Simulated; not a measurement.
## Geometry relaxation, with input and output: SiO$_{2}$ (part 3 of 3)

The same run, continued: SiO$_{2}$ (I-42d, 6 atoms in the cell); DFT r2SCAN, scalar-relativistic, plane waves, PAW, no spin polarisation; cutoff 200 eV, 8×8×8 k-mesh, Gaussian smearing of 0.02 eV. The structure derives from an entry of the Crystallography Open Database. The run did not end well. It belongs to a series of runs on one base structure; here: relaxed ecut: 200 eV.

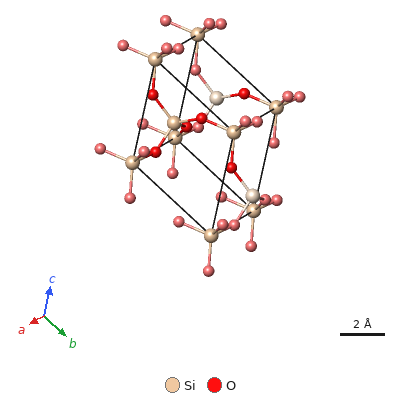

Figure 1. The geometry at step 32 of the log (ball-and-stick view of the cell of the calculation, seen slightly off an axis; neighbours outside the cell are drawn fainter).

Trajectory as extended XYZ (Å, eV, eV/Å), 28 of the 60 frames kept, from step=1 to step=60
```
6
Lattice="-2.3740 2.3740 3.7440 2.3740 -2.3740 3.7440 2.3740 2.3740 -3.7440" Properties=species:S:1:pos:R:3:forces:R:3 step=1 energy=-3533.29516 pressure_GPa=2.93
Si    0.0000    0.0000    0.0000    0.0000   0.0000   0.0000
Si    0.0000    2.3740    1.8720    0.0000   0.0000   0.0000
O     1.1870    2.9599    2.8080    0.0000   0.1737   0.0000
O     0.5858    1.1870    0.9360    0.1737   0.0000   0.0000
O    -1.1870    1.7882    2.8080    0.0000  -0.1737   0.0000
O    -0.5858    3.5611    0.9360   -0.1737   0.0000   0.0000
6
Lattice="-2.3819 2.3819 3.7389 2.3819 -2.3819 3.7389 2.3819 2.3819 -3.7389" Properties=species:S:1:pos:R:3:forces:R:3 step=3 energy=-3532.84776 pressure_GPa=0.52
Si    0.0000    0.0000    0.0000    0.0000   0.0000   0.0000
Si    0.0000    2.3819    1.8694    0.0000   0.0000   0.0000
O     1.1910    2.9674    2.8042    0.0000   0.1251   0.0000
O     0.5855    1.1910    0.9347    0.1251   0.0000   0.0000
O    -1.1910    1.7964    2.8042    0.0000  -0.1251   0.0000
O    -0.5855    3.5729    0.9347   -0.1251   0.0000   0.0000
6
Lattice="-2.3786 2.3786 3.7377 2.3786 -2.3786 3.7377 2.3786 2.3786 -3.7377" Properties=species:S:1:pos:R:3:forces:R:3 step=5 energy=-3533.12220 pressure_GPa=-0.12
Si    0.0000    0.0000    0.0000    0.0000   0.0000   0.0000
Si    0.0000    2.3786    1.8689    0.0000   0.0000   0.0000
O     1.1893    2.9913    2.8033    0.0000   0.0253   0.0000
O     0.6127    1.1893    0.9344    0.0253   0.0000   0.0000
O    -1.1893    1.7659    2.8033    0.0000  -0.0253   0.0000
O    -0.6127    3.5679    0.9344   -0.0253   0.0000   0.0000
6
Lattice="-2.3856 2.3856 3.7222 2.3856 -2.3856 3.7222 2.3856 2.3856 -3.7222" Properties=species:S:1:pos:R:3:forces:R:3 step=8 energy=-3533.06412 pressure_GPa=0.48
Si    0.0000    0.0000    0.0000    0.0000   0.0000   0.0000
Si    0.0000    2.3856    1.8611    0.0000   0.0000   0.0000
O     1.1928    3.0008    2.7916    0.0000   0.0014   0.0000
O     0.6152    1.1928    0.9305    0.0014   0.0000   0.0000
O    -1.1928    1.7704    2.7916    0.0000  -0.0014   0.0000
O    -0.6152    3.5784    0.9305   -0.0014   0.0000   0.0000
6
Lattice="-2.3867 2.3867 3.7290 2.3867 -2.3867 3.7290 2.3867 2.3867 -3.7290" Properties=species:S:1:pos:R:3:forces:R:3 step=10 energy=-3532.82631 pressure_GPa=-0.10
Si    0.0000    0.0000    0.0000    0.0000   0.0000   0.0000
Si    0.0000    2.3867    1.8645    0.0000   0.0000   0.0000
O     1.1933    2.9984    2.7968    0.0000  -0.0064   0.0000
O     0.6117    1.1933    0.9323   -0.0064   0.0000   0.0000
O    -1.1933    1.7750    2.7968    0.0000   0.0064   0.0000
O    -0.6117    3.5800    0.9323    0.0064   0.0000   0.0000
6
Lattice="-2.3867 2.3867 3.7290 2.3867 -2.3867 3.7290 2.3867 2.3867 -3.7290" Properties=species:S:1:pos:R:3:forces:R:3 step=12 energy=-3533.34784 pressure_GPa=1.01
Si    0.0000    0.0000    0.0000    0.0000   0.0000   0.0000
Si    0.0000    2.3867    1.8645    0.0000   0.0000   0.0000
O     1.1933    2.9972    2.7967    0.0000   0.0109   0.0000
O     0.6105    1.1933    0.9322    0.0109   0.0000   0.0000
O    -1.1933    1.7761    2.7967    0.0000  -0.0109   0.0000
O    -0.6105    3.5800    0.9322   -0.0109   0.0000   0.0000
6
Lattice="-2.3930 2.3930 3.7182 2.3930 -2.3930 3.7182 2.3930 2.3930 -3.7182" Properties=species:S:1:pos:R:3:forces:R:3 step=14 energy=-3533.14417 pressure_GPa=0.12
Si    0.0000    0.0000    0.0000    0.0000   0.0000   0.0000
Si    0.0000    2.3930    1.8591    0.0000   0.0000   0.0000
O     1.1965    3.0018    2.7886    0.0000  -0.0024   0.0000
O     0.6089    1.1965    0.9295   -0.0024   0.0000   0.0000
O    -1.1965    1.7841    2.7886    0.0000   0.0024   0.0000
O    -0.6089    3.5894    0.9295    0.0024   0.0000   0.0000
6
Lattice="-2.3929 2.3929 3.7204 2.3929 -2.3929 3.7204 2.3929 2.3929 -3.7204" Properties=species:S:1:pos:R:3:forces:R:3 step=16 energy=-3533.33628 pressure_GPa=0.98
Si    0.0000    0.0000    0.0000    0.0000   0.0000   0.0000
Si    0.0000    2.3929    1.8602    0.0000   0.0000   0.0000
O     1.1964    3.0004    2.7903    0.0000   0.0003   0.0000
O     0.6075    1.1964    0.9301    0.0003   0.0000   0.0000
O    -1.1964    1.7853    2.7903    0.0000  -0.0003   0.0000
O    -0.6075    3.5893    0.9301   -0.0003   0.0000   0.0000
6
Lattice="-2.4012 2.4012 3.7140 2.4012 -2.4012 3.7140 2.4012 2.4012 -3.7140" Properties=species:S:1:pos:R:3:forces:R:3 step=18 energy=-3532.88443 pressure_GPa=0.17
Si    0.0000    0.0000    0.0000    0.0000   0.0000   0.0000
Si    0.0000    2.4012    1.8570    0.0000   0.0000   0.0000
O     1.2006    2.9999    2.7855    0.0000  -0.0021   0.0000
O     0.5987    1.2006    0.9285   -0.0021   0.0000   0.0000
O    -1.2006    1.8025    2.7855    0.0000   0.0021   0.0000
O    -0.5987    3.6018    0.9285    0.0021   0.0000   0.0000
6
Lattice="-2.4105 2.4105 3.7130 2.4105 -2.4105 3.7130 2.4105 2.4105 -3.7130" Properties=species:S:1:pos:R:3:forces:R:3 step=21 energy=-3532.78025 pressure_GPa=-0.98
Si    0.0000    0.0000    0.0000    0.0000   0.0000   0.0000
Si    0.0000    2.4105    1.8565    0.0000   0.0000   0.0000
O     1.2053    2.9957    2.7848    0.0000   0.0071   0.0000
O     0.5852    1.2053    0.9283    0.0071   0.0000   0.0000
O    -1.2053    1.8253    2.7848    0.0000  -0.0071   0.0000
O    -0.5852    3.6158    0.9283   -0.0071   0.0000   0.0000
6
Lattice="-2.4084 2.4084 3.7080 2.4084 -2.4084 3.7080 2.4084 2.4084 -3.7080" Properties=species:S:1:pos:R:3:forces:R:3 step=23 energy=-3533.05144 pressure_GPa=-0.01
Si    0.0000    0.0000    0.0000    0.0000   0.0000   0.0000
Si    0.0000    2.4084    1.8540    0.0000   0.0000   0.0000
O     1.2042    3.0005    2.7810    0.0000   0.0007   0.0000
O     0.5922    1.2042    0.9270    0.0007   0.0000   0.0000
O    -1.2042    1.8162    2.7810    0.0000  -0.0007   0.0000
O    -0.5922    3.6126    0.9270   -0.0007   0.0000   0.0000
6
Lattice="-2.4152 2.4152 3.6988 2.4152 -2.4152 3.6988 2.4152 2.4152 -3.6988" Properties=species:S:1:pos:R:3:forces:R:3 step=25 energy=-3533.07911 pressure_GPa=0.58
Si    0.0000    0.0000    0.0000    0.0000   0.0000   0.0000
Si    0.0000    2.4152    1.8494    0.0000   0.0000   0.0000
O     1.2076    3.0025    2.7741    0.0000   0.0007   0.0000
O     0.5874    1.2076    0.9247    0.0007   0.0000   0.0000
O    -1.2076    1.8278    2.7741    0.0000  -0.0007   0.0000
O    -0.5874    3.6228    0.9247   -0.0007   0.0000   0.0000
6
Lattice="-2.4175 2.4175 3.7041 2.4175 -2.4175 3.7041 2.4175 2.4175 -3.7041" Properties=species:S:1:pos:R:3:forces:R:3 step=27 energy=-3532.79047 pressure_GPa=-0.01
Si    0.0000    0.0000    0.0000    0.0000   0.0000   0.0000
Si    0.0000    2.4175    1.8521    0.0000   0.0000   0.0000
O     1.2087    2.9992    2.7781    0.0000  -0.0012   0.0000
O     0.5817    1.2087    0.9260   -0.0012   0.0000   0.0000
O    -1.2087    1.8358    2.7781    0.0000   0.0012   0.0000
O    -0.5817    3.6262    0.9260    0.0012   0.0000   0.0000
6
Lattice="-2.4252 2.4252 3.6983 2.4252 -2.4252 3.6983 2.4252 2.4252 -3.6983" Properties=species:S:1:pos:R:3:forces:R:3 step=29 energy=-3532.98121 pressure_GPa=0.12
Si    0.0000    0.0000    0.0000    0.0000   0.0000   0.0000
Si    0.0000    2.4252    1.8492    0.0000   0.0000   0.0000
O     1.2126    3.0018    2.7738    0.0000   0.0068   0.0000
O     0.5766    1.2126    0.9246    0.0068   0.0000   0.0000
O    -1.2126    1.8486    2.7738    0.0000  -0.0068   0.0000
O    -0.5766    3.6378    0.9246   -0.0068   0.0000   0.0000
6
Lattice="-2.4323 2.4323 3.6930 2.4323 -2.4323 3.6930 2.4323 2.4323 -3.6930" Properties=species:S:1:pos:R:3:forces:R:3 step=32 energy=-3533.01239 pressure_GPa=-0.11
Si    0.0000    0.0000    0.0000    0.0000   0.0000   0.0000
Si    0.0000    2.4323    1.8465    0.0000   0.0000   0.0000
O     1.2162    3.0066    2.7698    0.0000  -0.0049   0.0000
O     0.5742    1.2162    0.9233   -0.0049   0.0000   0.0000
O    -1.2162    1.8581    2.7698    0.0000   0.0049   0.0000
O    -0.5742    3.6485    0.9233    0.0049   0.0000   0.0000
6
Lattice="-2.4326 2.4326 3.6916 2.4326 -2.4326 3.6916 2.4326 2.4326 -3.6916" Properties=species:S:1:pos:R:3:forces:R:3 step=34 energy=-3533.36877 pressure_GPa=0.65
Si    0.0000    0.0000    0.0000    0.0000   0.0000   0.0000
Si    0.0000    2.4326    1.8458    0.0000   0.0000   0.0000
O     1.2163    3.0063    2.7687    0.0000   0.0113   0.0000
O     0.5737    1.2163    0.9229    0.0113   0.0000   0.0000
O    -1.2163    1.8589    2.7687    0.0000  -0.0113   0.0000
O    -0.5737    3.6489    0.9229   -0.0113   0.0000   0.0000
6
Lattice="-2.4392 2.4392 3.6850 2.4392 -2.4392 3.6850 2.4392 2.4392 -3.6850" Properties=species:S:1:pos:R:3:forces:R:3 step=36 energy=-3533.33033 pressure_GPa=0.54
Si    0.0000    0.0000    0.0000    0.0000   0.0000   0.0000
Si    0.0000    2.4392    1.8425    0.0000   0.0000   0.0000
O     1.2196    3.0084    2.7638    0.0000   0.0082   0.0000
O     0.5692    1.2196    0.9213    0.0082   0.0000   0.0000
O    -1.2196    1.8699    2.7638    0.0000  -0.0082   0.0000
O    -0.5692    3.6587    0.9213   -0.0082   0.0000   0.0000
6
Lattice="-2.4448 2.4448 3.6787 2.4448 -2.4448 3.6787 2.4448 2.4448 -3.6787" Properties=species:S:1:pos:R:3:forces:R:3 step=38 energy=-3533.30003 pressure_GPa=0.45
Si    0.0000    0.0000    0.0000    0.0000   0.0000   0.0000
Si    0.0000    2.4448    1.8393    0.0000   0.0000   0.0000
O     1.2224    3.0106    2.7590    0.0000   0.0107   0.0000
O     0.5658    1.2224    0.9197    0.0107   0.0000   0.0000
O    -1.2224    1.8790    2.7590    0.0000  -0.0107   0.0000
O    -0.5658    3.6672    0.9197   -0.0107   0.0000   0.0000
6
Lattice="-2.4496 2.4496 3.6722 2.4496 -2.4496 3.6722 2.4496 2.4496 -3.6722" Properties=species:S:1:pos:R:3:forces:R:3 step=40 energy=-3533.31615 pressure_GPa=0.31
Si    0.0000    0.0000    0.0000    0.0000   0.0000   0.0000
Si    0.0000    2.4496    1.8361    0.0000   0.0000   0.0000
O     1.2248    3.0141    2.7541    0.0000   0.0021   0.0000
O     0.5645    1.2248    0.9180    0.0021   0.0000   0.0000
O    -1.2248    1.8851    2.7541    0.0000  -0.0021   0.0000
O    -0.5645    3.6744    0.9180   -0.0021   0.0000   0.0000
6
Lattice="-2.4576 2.4576 3.6601 2.4576 -2.4576 3.6601 2.4576 2.4576 -3.6601" Properties=species:S:1:pos:R:3:forces:R:3 step=43 energy=-3533.22287 pressure_GPa=-0.00
Si    0.0000    0.0000    0.0000    0.0000   0.0000   0.0000
Si    0.0000    2.4576    1.8300    0.0000   0.0000   0.0000
O     1.2288    3.0181    2.7451    0.0000   0.0019   0.0000
O     0.5604    1.2288    0.9150    0.0019   0.0000   0.0000
O    -1.2288    1.8972    2.7451    0.0000  -0.0019   0.0000
O    -0.5604    3.6864    0.9150   -0.0019   0.0000   0.0000
6
Lattice="-2.4611 2.4611 3.6542 2.4611 -2.4611 3.6542 2.4611 2.4611 -3.6542" Properties=species:S:1:pos:R:3:forces:R:3 step=45 energy=-3533.27385 pressure_GPa=0.01
Si    0.0000    0.0000    0.0000    0.0000   0.0000   0.0000
Si    0.0000    2.4611    1.8271    0.0000   0.0000   0.0000
O     1.2305    3.0204    2.7407    0.0000   0.0001   0.0000
O     0.5593    1.2305    0.9136    0.0001   0.0000   0.0000
O    -1.2305    1.9017    2.7407    0.0000  -0.0001   0.0000
O    -0.5593    3.6916    0.9136   -0.0001   0.0000   0.0000
6
Lattice="-2.4644 2.4644 3.6493 2.4644 -2.4644 3.6493 2.4644 2.4644 -3.6493" Properties=species:S:1:pos:R:3:forces:R:3 step=47 energy=-3533.23609 pressure_GPa=-0.01
Si    0.0000    0.0000    0.0000    0.0000   0.0000   0.0000
Si    0.0000    2.4644    1.8246    0.0000   0.0000   0.0000
O     1.2322    3.0219    2.7370    0.0000  -0.0001   0.0000
O     0.5575    1.2322    0.9123   -0.0001   0.0000   0.0000
O    -1.2322    1.9069    2.7370    0.0000   0.0001   0.0000
O    -0.5575    3.6966    0.9123    0.0001   0.0000   0.0000
6
Lattice="-2.4670 2.4670 3.6445 2.4670 -2.4670 3.6445 2.4670 2.4670 -3.6445" Properties=species:S:1:pos:R:3:forces:R:3 step=49 energy=-3533.31801 pressure_GPa=0.00
Si    0.0000    0.0000    0.0000    0.0000   0.0000   0.0000
Si    0.0000    2.4670    1.8223    0.0000   0.0000   0.0000
O     1.2335    3.0241    2.7334    0.0000  -0.0001   0.0000
O     0.5571    1.2335    0.9111   -0.0001   0.0000   0.0000
O    -1.2335    1.9099    2.7334    0.0000   0.0001   0.0000
O    -0.5571    3.7005    0.9111    0.0001   0.0000   0.0000
6
Lattice="-2.4694 2.4694 3.6400 2.4694 -2.4694 3.6400 2.4694 2.4694 -3.6400" Properties=species:S:1:pos:R:3:forces:R:3 step=51 energy=-3533.27682 pressure_GPa=-0.00
Si    0.0000    0.0000    0.0000    0.0000   0.0000   0.0000
Si    0.0000    2.4694    1.8200    0.0000   0.0000   0.0000
O     1.2347    3.0261    2.7300    0.0000  -0.0013   0.0000
O     0.5567    1.2347    0.9100   -0.0013   0.0000   0.0000
O    -1.2347    1.9127    2.7300    0.0000   0.0013   0.0000
O    -0.5567    3.7041    0.9100    0.0013   0.0000   0.0000
6
Lattice="-2.4715 2.4715 3.6357 2.4715 -2.4715 3.6357 2.4715 2.4715 -3.6357" Properties=species:S:1:pos:R:3:forces:R:3 step=53 energy=-3533.29736 pressure_GPa=0.01
Si    0.0000    0.0000    0.0000    0.0000   0.0000   0.0000
Si    0.0000    2.4715    1.8179    0.0000   0.0000   0.0000
O     1.2357    3.0283    2.7268    0.0000   0.0007   0.0000
O     0.5569    1.2357    0.9089    0.0007   0.0000   0.0000
O    -1.2357    1.9146    2.7268    0.0000  -0.0007   0.0000
O    -0.5569    3.7072    0.9089   -0.0007   0.0000   0.0000
6
Lattice="-2.4733 2.4733 3.6317 2.4733 -2.4733 3.6317 2.4733 2.4733 -3.6317" Properties=species:S:1:pos:R:3:forces:R:3 step=56 energy=-3533.39360 pressure_GPa=0.06
Si    0.0000    0.0000    0.0000    0.0000   0.0000   0.0000
Si    0.0000    2.4733    1.8159    0.0000   0.0000   0.0000
O     1.2366    3.0303    2.7238    0.0000  -0.0019   0.0000
O     0.5570    1.2366    0.9079   -0.0019   0.0000   0.0000
O    -1.2366    1.9163    2.7238    0.0000   0.0019   0.0000
O    -0.5570    3.7099    0.9079    0.0019   0.0000   0.0000
6
Lattice="-2.4749 2.4749 3.6283 2.4749 -2.4749 3.6283 2.4749 2.4749 -3.6283" Properties=species:S:1:pos:R:3:forces:R:3 step=58 energy=-3533.39949 pressure_GPa=0.03
Si    0.0000    0.0000    0.0000    0.0000   0.0000   0.0000
Si    0.0000    2.4749    1.8141    0.0000   0.0000   0.0000
O     1.2374    3.0319    2.7212    0.0000  -0.0025   0.0000
O     0.5570    1.2374    0.9071   -0.0025   0.0000   0.0000
O    -1.2374    1.9179    2.7212    0.0000   0.0025   0.0000
O    -0.5570    3.7123    0.9071    0.0025   0.0000   0.0000
6
Lattice="-2.4764 2.4764 3.6255 2.4764 -2.4764 3.6255 2.4764 2.4764 -3.6255" Properties=species:S:1:pos:R:3:forces:R:3 step=60 energy=-3533.38513 pressure_GPa=0.04
Si    0.0000    0.0000    0.0000    0.0000   0.0000   0.0000
Si    0.0000    2.4764    1.8128    0.0000   0.0000   0.0000
O     1.2382    3.0320    2.7191    0.0000   0.0011   0.0000
O     0.5556    1.2382    0.9064    0.0011   0.0000   0.0000
O    -1.2382    1.9208    2.7191    0.0000  -0.0011   0.0000
O    -0.5556    3.7146    0.9064   -0.0011   0.0000   0.0000
```

The run was set up as follows.

Input
```yaml
crystal:
  lattice:
    - [-2.37405, 2.37405, 3.744]
    - [2.37405, -2.37405, 3.744]
    - [2.37405, 2.37405, -3.744]
  atoms:
    - { symbol: Si, position: [0.0, 0.0, 0.0] }
    - { symbol: Si, position: [0.75, 0.25, 0.5] }
    - { symbol: O, position: [0.99838, 0.625, 0.87338] }
    - { symbol: O, position: [0.375, 0.24838, 0.37338] }
    - { symbol: O, position: [0.75162, 0.125, 0.12662] }
    - { symbol: O, position: [0.875, 0.00162, 0.62662] }
basis:
  ecutwfc: 200
kpoints:
  mp_grid: { grid: [8, 8, 8] }
hamiltonian:
  xc: r2scan
scf:
  occupations: { method: gaussian, width: 0.02 }
output:
  forces: true
  stress: true
  eigenvalues: true
relax:
  adjacent_minimum: "off"
  f_tol: 0.01
  max_steps: 60
  cell: { stress_tol: 0.05 }
```

Command:
```bash
dft run input.yaml --threads 1 --pin off --max-ram 2560MiB --backend cpu --events-out ev --progress --plain --runs-dir out
```

What the run reported

| quantity | value |
| --- | --- |
| outcome | not converged |
| space group (tolerance 0.01 Å) | I-42d (122) |
| final cell | a = 5.041 Å, b = 5.041 Å, c = 5.041 Å, α = 121.15°, β = 121.15°, γ = 88.02° |
| hardware | 1 thread of Oxide Virtual Turin-like (Zen 5), 32 GiB of memory available, shared host |
| wall time | 3.6 min |
| peak memory | 0.44 GiB |

The run did not converge: “variable-cell relaxation did not converge after 60 `relax_step` rows, as none of its last 21 fresh-basis SCF(s) at a relaxed cell met both thresholds with a finite energy …” Its last values aren't those of a finished run. The program warns: the cutoff is below the recommended one.
